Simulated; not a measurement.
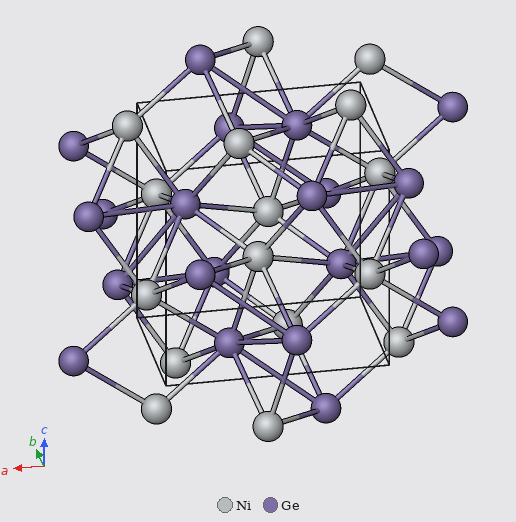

This ball-and-stick model is shown from a general direction. One conventional unit cell is outlined, and atoms on its boundary appear in each equivalent place. The bonded neighbours beyond the faces are included. Cell: a = 5.239 Å, b = 3.410 Å, c = 5.594 Å, α = 90.00°, β = 90.00°, γ = 90.00°.

Summary of the structure:

The material is NiGe. It belongs to space group Pnma (No. 62) and has a primitive orthorhombic lattice. Counting shared atoms by their share gives 4 Ni, 4 Ge, or 8 atoms. With the bonds drawn, the coordination numbers are Ni 6 and Ge 8. Some metal-metal contacts may not be counted.

The structure comes from a structure based on an entry of the Crystallography Open Database. It was relaxed at fixed volume with DFT PBE, scalar-relativistic, plane waves, PAW.

At this level of theory the cell isn't at rest (compressed, at 16 GPa), so its distances can differ from those at equilibrium, the more so the softer the solid.

Cost: the PBE fixed-volume relaxation behind this (8 atoms in its input) took 79 s of wall time on 4 threads of Intel Xeon Platinum 8259CL (Skylake/Cascade Lake), with a peak memory of 1.3 GiB. The host was shared with other jobs. The program was a development build.
